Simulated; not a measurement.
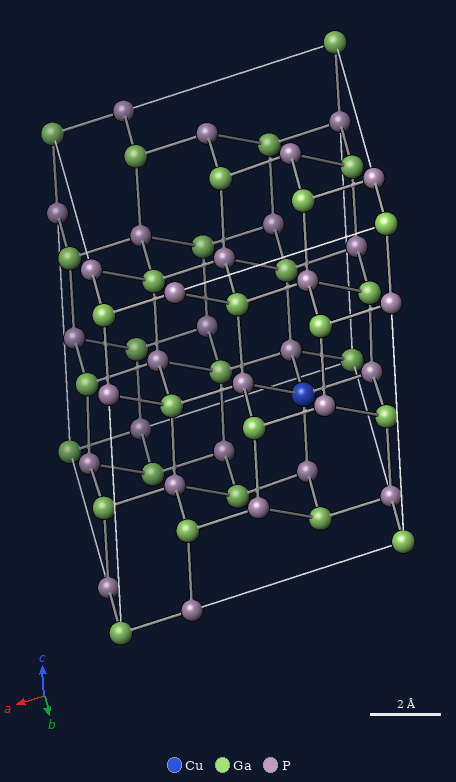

The structure as given in the input (ball-and-stick view of the cell of the calculation, seen at an oblique angle).

## Geometry relaxation of Ga₁₅CuP₁₆ (part 1 of 3)

The run: geometry relaxation of Ga₁₅CuP₁₆ (defect cell, 32 atoms in the cell). Method and program: DFT PBE, scalar-relativistic, plane waves, PAW, spin-polarised.

The structure derives from a Materials Project entry. It belongs to a series of runs on one base structure; here: Cu on a Ga site (a), charge +0, atoms relaxed at the host's cell, started again with a moment of 4 μB. Figures and captions count atoms from 1; the log counts them from 0 in places.

## Output
```
Engine: dft, aarch64-unknown-linux-gnu
Pseudopotentials: kind: paw
Pseudopotential: Cu, paw, valence charge 19, recommended cutoff 420 eV (normal), Cu.paw
Pseudopotential: Ga, paw, valence charge 13, recommended cutoff 420 eV (normal), Ga.paw
Pseudopotential: P, paw, valence charge 5, recommended cutoff 420 eV (normal), P.paw
Functional definition: PBE
  parameter kappa = 0.804
  parameter beta = 0.06672455060314922
  exchange = pbe_x(kappa = kappa, mu = beta*pi^2/3)
  correlation = pbe_c(beta = beta)
Crystal: 32 atoms, lattice volume = 667.359 Å³
Basis set: ecut = 420 eV, 13067 PW (Γ), exchange–correlation on 128×128×128 points (8 copies of the dense FFT grid, shifted against one another)
Bands: 181, of which v1, the nominal top of the filled ones, is band 147 counted from 1 (146 counted from 0)
Symmetry: 24 space group operations
Space group: I-43m (ITA 217), of the structure as read, at distance tolerance 8.7e-5 Å
Magnetic group: BNS 217.78 (UNI 1580), of the structure as read, at distance tolerance 8.7e-5 Å
k-points: 2 of 8 (time reversal used)
Non-local potential: Cu, projectors of the file, l = 0: 3, l = 1: 2, l = 2: 3, l = 3: 1
Non-local potential: Ga, projectors of the file, l = 0: 2, l = 1: 2, l = 2: 3, l = 3: 1
Non-local potential: P, projectors of the file, l = 0: 2, l = 1: 2, l = 2: 2
PAW form: soft (Blöchl's): semilocal exchange-correlation on the pseudo side does not see the compensation charge
PAW one-centre angular grid: Cu, 590 points (default); XC on 64 Gauss nodes
PAW one-centre angular grid: Ga, 590 points (default); XC on 64 Gauss nodes
PAW one-centre angular grid: P, 110 points (default); XC on 64 Gauss nodes
Initial density: superposition of atomic densities (chi_scale 0.1, normalization cell)
Starting moments: Σ|m| = 4 μB on 1 of 32 sites
Initial wavefunctions: pseudopotential atomic-orbital guess
Functional: x = pbe(κ = 0.804, μ = 0.2195149727645171), c = pbe(β = 0.06672455060314922)
SCF iter   1: F=—  HF=-75480.385659 eV  |F-HF|=—  |Δ(HF+E_count)|=         —  Δρ=8.74e-2 (↑8.74e-2 ↓5.54e-2)  dr2=1.31e2  dr2_m=1.86e0  M=2.500 μB ∫|m|=3.647 μB  β_m=0.30  ethr=3.10e-3  ⟨swp⟩=8.0  Hψ=2898  notcnv=0  defer=2
preconditioner: auto → Resta (q_TF=auto, 2.380 Å⁻¹)  ε∞=4.5  [insulator: Δε(μ)=0.051 eV  Ē_g=13.035 eV  σ=0.010 eV  W_gap=0.67  n_scr=140 (ndim 8)  ℏωp=24.3 eV  f_vac=0.000  D(μ)=38.57/eV (n_scr^D=380)  ε∞_Penn≈4.5]
spin=Collinear: Resta preconditioning applied to the charge; magnetization (m = ρ↑ − ρ↓) channel mixes plain (no charge-response kernel on spin).
SCF iter   2: F=—  HF=-75482.501098 eV  |F-HF|=—  |Δ(HF+E_count)|=    2.12e0  Δρ=1.11e-1 (↑3.22e-2 ↓1.11e-1)  dr2=4.16e1  dr2_m=2.86e1  M=1.881 μB ∫|m|=1.885 μB  β_m=0.30  ethr=3.10e-3  ⟨swp⟩=4.0  Hψ=1874  notcnv=0  defer=107
SCF iter   3: F=—  HF=-75473.356022 eV  |F-HF|=—  |Δ(HF+E_count)|=    9.15e0  Δρ=6.14e-2 (↑3.04e-2 ↓6.14e-2)  dr2=1.05e1  dr2_m=1.17e1  M=2.000 μB ∫|m|=2.004 μB  β_m=0.30  ethr=3.10e-3  ⟨swp⟩=3.0  Hψ=1656  notcnv=0  defer=112
SCF iter   4: F=—  HF=-75478.491472 eV  |F-HF|=—  |Δ(HF+E_count)|=    5.14e0  Δρ=6.58e-2 (↑6.03e-2 ↓6.58e-2)  dr2=9.19e1  dr2_m=8.81e-2  M=2.000 μB ∫|m|=2.563 μB  β_m=1.00  ethr=3.10e-3  ⟨swp⟩=3.8  Hψ=1517  notcnv=0  defer=113
SCF iter   5: F=—  HF=-75473.399004 eV  |F-HF|=—  |Δ(HF+E_count)|=    5.09e0  Δρ=5.53e-2 (↑1.75e-2 ↓5.53e-2)  dr2=8.58e0  dr2_m=8.03e0  M=0.888 μB ∫|m|=0.909 μB  β_m=0.30  ethr=3.10e-3  ⟨swp⟩=3.2  Hψ=1613  notcnv=0  defer=112
SCF iter   6: F=—  HF=-75472.756170 eV  |F-HF|=—  |Δ(HF+E_count)|=   6.43e-1  Δρ=3.14e-2 (↑1.43e-2 ↓3.14e-2)  dr2=2.05e0  dr2_m=3.18e0  M=1.875 μB ∫|m|=1.880 μB  β_m=0.30  ethr=2.92e-3  ⟨swp⟩=2.0  Hψ=978  notcnv=0  defer=112
SCF iter   7: F=—  HF=-75472.835099 eV  |F-HF|=—  |Δ(HF+E_count)|=   7.89e-2  Δρ=2.27e-2 (↑9.22e-3 ↓2.27e-2)  dr2=1.19e0  dr2_m=1.55e0  M=1.995 μB ∫|m|=1.999 μB  β_m=0.30  ethr=6.98e-4  ⟨swp⟩=1.5  Hψ=845  notcnv=0  defer=112
SCF iter   8: F=—  HF=-75472.784022 eV  |F-HF|=—  |Δ(HF+E_count)|=   5.11e-2  Δρ=1.12e-2 (↑8.32e-3 ↓1.12e-2)  dr2=6.52e-2  dr2_m=5.79e-1  M=2.000 μB ∫|m|=2.006 μB  β_m=0.30  ethr=4.06e-4  ⟨swp⟩=2.5  Hψ=791  notcnv=0  defer=112
SCF iter   9: F=—  HF=-75472.818143 eV  |F-HF|=—  |Δ(HF+E_count)|=   3.41e-2  Δρ=7.02e-3 (↑7.02e-3 ↓5.64e-3)  dr2=1.30e-2  dr2_m=2.45e-1  M=2.000 μB ∫|m|=2.007 μB  β_m=1.00  ethr=2.22e-5  ⟨swp⟩=3.0  Hψ=1046  notcnv=0  defer=112
SCF iter  10: F=—  HF=-75472.819106 eV  |F-HF|=—  |Δ(HF+E_count)|=   9.63e-4  Δρ=1.20e-3 (↑1.20e-3 ↓4.10e-4)  dr2=1.40e-2  dr2_m=1.35e-3  M=2.000 μB ∫|m|=2.013 μB  β_m=0.30  ethr=4.42e-6  ⟨swp⟩=3.0  Hψ=1309  notcnv=0  defer=112
SCF iter  11: F=—  HF=-75472.838678 eV  |F-HF|=—  |Δ(HF+E_count)|=   1.96e-2  Δρ=9.83e-4 (↑9.83e-4 ↓5.17e-4)  dr2=1.42e-3  dr2_m=3.38e-3  M=2.000 μB ∫|m|=2.013 μB  β_m=0.30  ethr=4.42e-6  ⟨swp⟩=2.0  Hψ=916  notcnv=0  defer=112
Mixer restart at iter 11: flushing history
spin-set hold released at iteration 11 (site moments contracting): the magnetisation degrees of freedom join the quasi-Newton model from the next iteration; the mixer history was flushed
SCF iter  12: F=—  HF=-75472.849665 eV  |F-HF|=—  |Δ(HF+E_count)|=   1.10e-2  Δρ=9.67e-4 (↑7.09e-4 ↓9.67e-4)  dr2=4.59e-4  dr2_m=4.28e-3  M=2.000 μB ∫|m|=2.013 μB  β_m=0.65  ethr=4.83e-7  ⟨swp⟩=2.5  Hψ=1172  notcnv=0  defer=112
SCF iter  13: F=—  HF=-75472.885093 eV  |F-HF|=—  |Δ(HF+E_count)|=   3.54e-2  Δρ=3.98e-3 (↑2.08e-3 ↓3.98e-3)  dr2=1.92e-1  dr2_m=5.72e-3  M=2.000 μB ∫|m|=2.015 μB  β_m=0.35  ethr=1.56e-7  ⟨swp⟩=4.8  Hψ=2062  notcnv=0  defer=112  recentre
SCF iter  14: F=—  HF=-75472.862074 eV  |F-HF|=—  |Δ(HF+E_count)|=   2.30e-2  Δρ=6.58e-4 (↑2.35e-4 ↓6.58e-4)  dr2=1.13e-3  dr2_m=1.22e-3  M=2.000 μB ∫|m|=2.014 μB  β_m=0.54  ethr=1.56e-7  ⟨swp⟩=4.2  Hψ=1970  notcnv=0  defer=112
SCF iter  15: F=—  HF=-75472.862172 eV  |F-HF|=—  |Δ(HF+E_count)|=   9.83e-5  Δρ=5.09e-5 (↑5.09e-5 ↓2.58e-5)  dr2=4.45e-6  dr2_m=8.41e-6  M=2.000 μB ∫|m|=2.014 μB  β_m=0.69  ethr=1.56e-7  ⟨swp⟩=2.0  Hψ=1202  notcnv=0  defer=112
SCF iter  16: F=—  HF=-75472.862181 eV  |F-HF|=—  |Δ(HF+E_count)|=   8.41e-6  Δρ=3.82e-5 (↑2.32e-5 ↓3.82e-5)  dr2=1.94e-5  dr2_m=4.85e-7  M=2.000 μB ∫|m|=2.014 μB  β_m=0.69  ethr=1.51e-9  ⟨swp⟩=20.2  Hψ=7423  notcnv=0
SCF iter  17: F=-75472.862177 eV  HF=-75472.862180 eV  |F-HF|=2.38e-6  |Δ(HF+E_count)|=   9.27e-7  Δρ=1.24e-5 (↑8.56e-6 ↓1.24e-5)  dr2=2.13e-6  dr2_m=3.81e-8  M=2.000 μB ∫|m|=2.014 μB  ethr=1.51e-9  ⟨swp⟩=9.0  Hψ=5268  notcnv=0
SCF 1 converged in 17 iterations: F = -75472.862177 eV  dr2 = 2.13e-6
  greatest PAW one-centre occupation: 1.000 electrons in one spin orbital (limit 2), on the Cu atom at site 0 (counted from 0), in its partial waves of l = 0
relax step   1: F+E_penalty+E_count = -75472.86217729 eV  Δ(F+E_penalty+E_count) = +0.000e0 eV  max|allowed force component| = 1.013e-2 eV/Å  Δτ_max = 0.0000 Å  (17 SCF iters, dr2 threshold 1.56e-5 eV, accepted)
Initial density: handed on by an earlier stage of this run
Starting moments: Σ|m| = 4 μB on 1 of 32 sites; this step starts from the density that it was given
Initial wavefunctions: those handed on with the density
iter 1 solved again at ethr=7.22e-10 eV; its pass at ethr=3.10e-3 eV (dr2=2.12e-6 eV) is discarded
SCF iter   1: F=—  HF=-75472.862180 eV  |F-HF|=—  |Δ(HF+E_count)|=         —  Δρ=1.24e-5 (↑8.55e-6 ↓1.24e-5)  dr2=2.13e-6  dr2_m=3.82e-8  M=2.000 μB ∫|m|=2.014 μB  β_m=0.30  ethr=7.22e-10  ⟨swp⟩=1.0  Hψ=1704  notcnv=0
preconditioner: auto → Resta (q_TF=auto, 2.380 Å⁻¹)  ε∞=4.3  [insulator: Δε(μ)=0.068 eV  Ē_g=13.476 eV  σ=0.010 eV  W_gap=0.83  n_scr=140 (ndim 8)  ℏωp=24.3 eV  f_vac=0.011  D(μ)=53.00/eV (n_scr^D=626)  ε∞_Penn≈4.3]
spin=Collinear: Resta preconditioning applied to the charge; magnetization (m = ρ↑ − ρ↓) channel mixes plain (no charge-response kernel on spin).
SCF iter   2: F=—  HF=-75472.862179 eV  |F-HF|=—  |Δ(HF+E_count)|=   2.27e-7  Δρ=1.05e-5 (↑2.62e-6 ↓1.05e-5)  dr2=9.03e-7  dr2_m=1.03e-7  M=2.000 μB ∫|m|=2.014 μB  β_m=0.25  ethr=7.22e-10  ⟨swp⟩=2.0  Hψ=1201  notcnv=0
iter 3 did not close the SCF: its close was put off for a magnetic moment that had not settled (scf_convergence_deferred on its scf_iter line)
SCF iter   3: F=-75472.862179 eV  HF=-75472.862179 eV  |F-HF|=3.01e-8  |Δ(HF+E_count)|=   1.37e-7  Δρ=2.63e-6 (↑2.63e-6 ↓1.45e-6)  dr2=6.29e-8  dr2_m=7.98e-9  M=2.000 μB ∫|m|=2.014 μB  β_m=0.31  ethr=3.40e-11  ⟨swp⟩=7.2  Hψ=4825  notcnv=0
iter 4 did not close the SCF: its close was put off for a magnetic moment that had not settled (scf_convergence_deferred on its scf_iter line)
SCF iter   4: F=-75472.862179 eV  HF=-75472.862179 eV  |F-HF|=7.89e-9  |Δ(HF+E_count)|=   1.43e-9  Δρ=1.36e-6 (↑1.36e-6 ↓7.49e-7)  dr2=8.39e-9  dr2_m=5.30e-9  M=2.000 μB ∫|m|=2.014 μB  β_m=0.55  ethr=2.14e-11  ⟨swp⟩=6.0  Hψ=4221  notcnv=0
iter 5 did not close the SCF: its close was put off for a magnetic moment that had not settled (scf_convergence_deferred on its scf_iter line)
SCF iter   5: F=-75472.862179 eV  HF=-75472.862179 eV  |F-HF|=5.92e-9  |Δ(HF+E_count)|=   1.11e-8  Δρ=1.02e-6 (↑2.14e-7 ↓1.02e-6)  dr2=7.90e-9  dr2_m=1.24e-9  M=2.000 μB ∫|m|=2.014 μB  β_m=0.78  ethr=2.85e-12  ⟨swp⟩=6.0  Hψ=3850  notcnv=0
SCF iter   6: F=-75472.862179 eV  HF=-75472.862179 eV  |F-HF|=2.91e-11  |Δ(HF+E_count)|=  4.37e-10  Δρ=8.46e-8 (↑4.57e-8 ↓8.46e-8)  dr2=8.84e-11  dr2_m=8.24e-12  M=2.000 μB ∫|m|=2.014 μB  ethr=2.69e-12  ⟨swp⟩=5.5  Hψ=3545  notcnv=0
SCF 2 converged in 6 iterations: F = -75472.862179 eV  dr2 = 8.84e-11
relax step   2: F+E_penalty+E_count = -75472.86217932 eV  Δ(F+E_penalty+E_count) = -2.025e-6 eV  max|allowed force component| = 1.014e-2 eV/Å  Δτ_max = 0.0000 Å  (6 SCF iters, accepted)
```

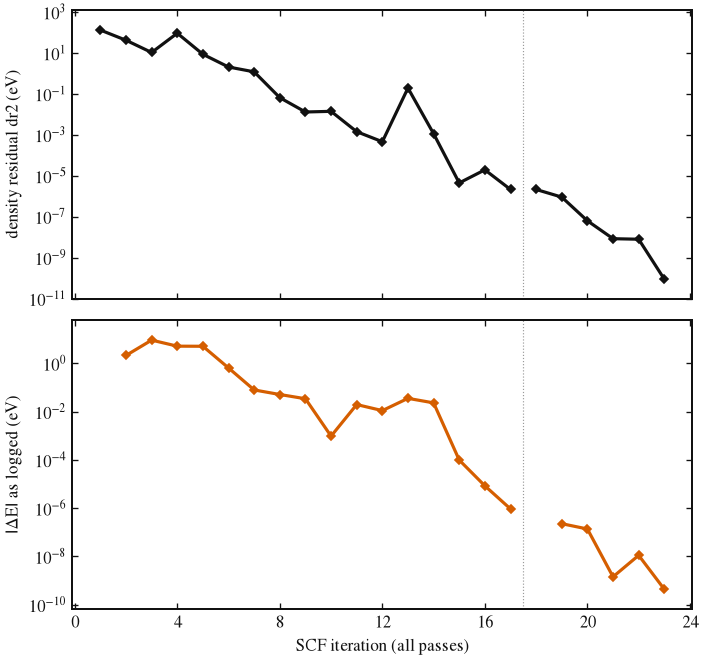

Convergence of the self-consistent field: density residual dr2 and size of the energy change against the SCF iteration. The dotted lines part the SCF passes of the relaxation: geometry steps, rejected trials and re-solves on a re-selected basis. The passes take 17 and 6 iterations.

```
SCF converged after 6 iterations
Magnetization: 2.0000 μB (148.0000 up, 146.0000 down)
Absolute magnetization: 2.0158 μB (∫|ρ↑−ρ↓|, with the PAW one-centre terms)
Spin contamination: 0.0023 ħ² per cell (⟨S²⟩ above its minimum at these occupations)
Per-site moments (μB) at R_I (Å): [(0.3045398710214853, 0.9539944015836875), (0.006679300749845289, 0.9830005095215876), (0.004650747224425954, 0.9849033437552981), (0.004650747224425999, 0.9849033437552983), (0.006679300749845492, 0.9830005095215876), (0.006679300749845358, 0.9830005095215876), (0.006679300749845507, 0.9830005095215877), (0.006679300749845447, 0.9830005095215877), (0.006679300749845331, 0.9830005095215882), (0.006679300749845557, 0.9830005095215877), (0.006679300749845352, 0.9830005095215877), (0.006679300749845314, 0.9830005095215877), (0.004650747224425988, 0.9849033437552983), (0.006679300749845356, 0.9830005095215877), (0.006679300749845669, 0.9830005095215879), (0.006679300749845423, 0.9830005095215877), (0.11631179983466572, 0.9539944015836875), (0.027286634481860812, 0.9847471475088762), (0.02728663448186076, 0.9847471475088759), (0.027286634481861093, 0.9847471475088759), (0.11631179983466532, 0.9539944015836875), (0.11631179983466537, 0.9539944015836875), (0.02728663448186064, 0.9847471475088756), (0.027286634481860736, 0.9847471475088762), (0.027286634481860805, 0.9847471475088759), (0.027286634481860993, 0.9847471475088759), (0.027286634481860812, 0.9847471475088759), (0.027286634481860715, 0.9847471475088756), (0.027286634481860774, 0.9847471475088762), (0.11631179983466555, 0.9539944015836875), (0.02728663448186069, 0.9847471475088759), (0.027286634481860715, 0.9847471475088759)]
Free energy (F): -75472.862179 eV
Harris-Foulkes:  -75472.862179 eV  (|F-HF|=2.91e-11)
Internal energy: -75472.859529 eV  (E = F + TS)
E sigma→0 (E₀):  -75472.860854 eV
Entropy (-TS):   -0.002650 eV (-0.083 meV/atom)
Fermi energy:    6.539911 eV
--- Per-component energies (eV) ---
  E_band       = -1504.760930
  E_kinetic    = 3143.871286
  E_local      = -39480.275880  (includes V_loc(G=0)·N_el)
  E_nonlocal   = 7300.305636
  E_hartree    = 18109.852044
  E_xc         = -2102.842024
  E_vxc        = -1948.537773  (∫ρ·V_xc dr)
  E_paw        = -40604.926772  (= ΣΔE_a)
  E_vpaw       = -6739.825961  (= ΣTr[D̂ρ^β])
  E_aug_tail   = -0.001002  (compensation charges beyond the density's cutoff)
  E_ewald      = -21838.842815
  E_smearing   = -0.002650  (= −TS)
  E_closure    = 0.000000  (closes the sum)
  Σ components = -75472.862179   (vs F -75472.862179, Δ=0.00e0)
--- Forces (eV/Å), atoms counted from 1 ---
  atom   1  Cu     0.00000000     0.00000000     0.00000000
  atom   2  Ga     0.00536572     0.00536572    -0.00493461
  atom   3  Ga    -0.00000000    -0.00000000    -0.00000000
  atom   4  Ga    -0.00000000     0.00000000    -0.00000000
  atom   5  Ga    -0.00536572     0.00493461     0.00536572
  atom   6  Ga    -0.00493461     0.00536572     0.00536572
  atom   7  Ga    -0.00536572    -0.00493461    -0.00536572
  atom   8  Ga     0.00493461     0.00536572    -0.00536572
  atom   9  Ga    -0.00536572    -0.00536572    -0.00493461
  atom  10  Ga     0.00536572     0.00493461    -0.00536572
  atom  11  Ga     0.00493461    -0.00536572     0.00536572
  atom  12  Ga     0.00536572    -0.00536572     0.00493461
  atom  13  Ga    -0.00000000     0.00000000     0.00000000
  atom  14  Ga    -0.00536572     0.00536572     0.00493461
  atom  15  Ga     0.00536572    -0.00493461     0.00536572
  atom  16  Ga    -0.00493461    -0.00536572    -0.00536572
  atom  17  P      0.00423014    -0.00423014    -0.00423014
  atom  18  P     -0.01014357    -0.00202034     0.00202034
  atom  19  P     -0.00202034     0.00202034    -0.01014357
  atom  20  P     -0.00202034    -0.01014357     0.00202034
  atom  21  P     -0.00423014    -0.00423014     0.00423014
  atom  22  P      0.00423014     0.00423014     0.00423014
  atom  23  P      0.00202034     0.00202034     0.01014357
  atom  24  P     -0.00202034    -0.00202034     0.01014357
  atom  25  P      0.00202034     0.01014357     0.00202034
  atom  26  P      0.00202034    -0.01014357    -0.00202034
  atom  27  P     -0.00202034     0.01014357    -0.00202034
  atom  28  P      0.00202034    -0.00202034    -0.01014357
  atom  29  P      0.01014357     0.00202034     0.00202034
  atom  30  P     -0.00423014     0.00423014    -0.00423014
  atom  31  P     -0.01014357     0.00202034    -0.00202034
  atom  32  P      0.01014357    -0.00202034    -0.00202034
  max |Σ_I F_I| component: 8.67e-18 eV/Å
--- Band table (eV) ---
```

Time and hardware: a run of the PBE relaxation behind this (32 atoms in its input) took 1.8 min on 4 threads of Arm Neoverse V1, with a peak memory of 2.5 GiB. Command: `dft run input.yaml --threads 4 --pin off --max-ram 6144MiB --backend cpu --events-out ev --progress --plain --runs-dir out`. The machine was shared, so the time is rough. The program was a development build.
